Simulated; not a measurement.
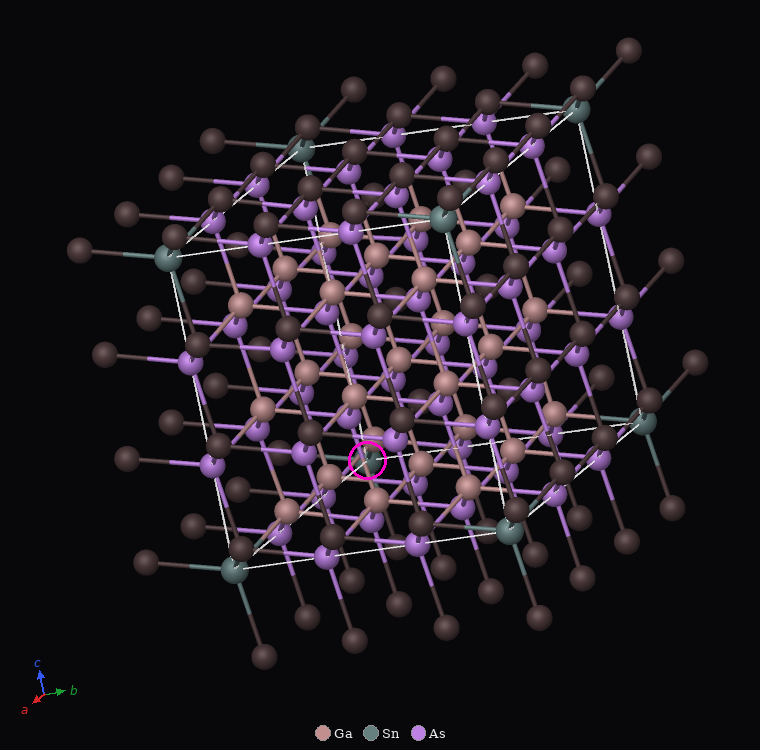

An orthographic ball-and-stick view of the structure, slightly off an axis. Lines trace the edges of the simulation cell. Atoms of adjacent cells appear where they bond to atoms in the box, in fainter colours.

The composition is Ga$_{27}$SnAs$_{26}$.

To which atoms is each As bonded?

Each As has four Ga in a tetrahedral arrangement.

What is the topology of the bonding, in broad terms?

The bonds build a three-dimensional framework.

Starting structure: a structure listed in the Materials Project, repeated into a supercell with a point defect put in. The atoms were relaxed in a fixed cell with DFT LDA, scalar-relativistic, plane waves, PAW.

The LDA relaxation behind this (54 atoms in its input) took 12 min (wall time) on 8 threads of Intel Xeon Platinum 8375C (Ice Lake), with a peak memory of 15 GiB. The host was shared, and the program was a development build.
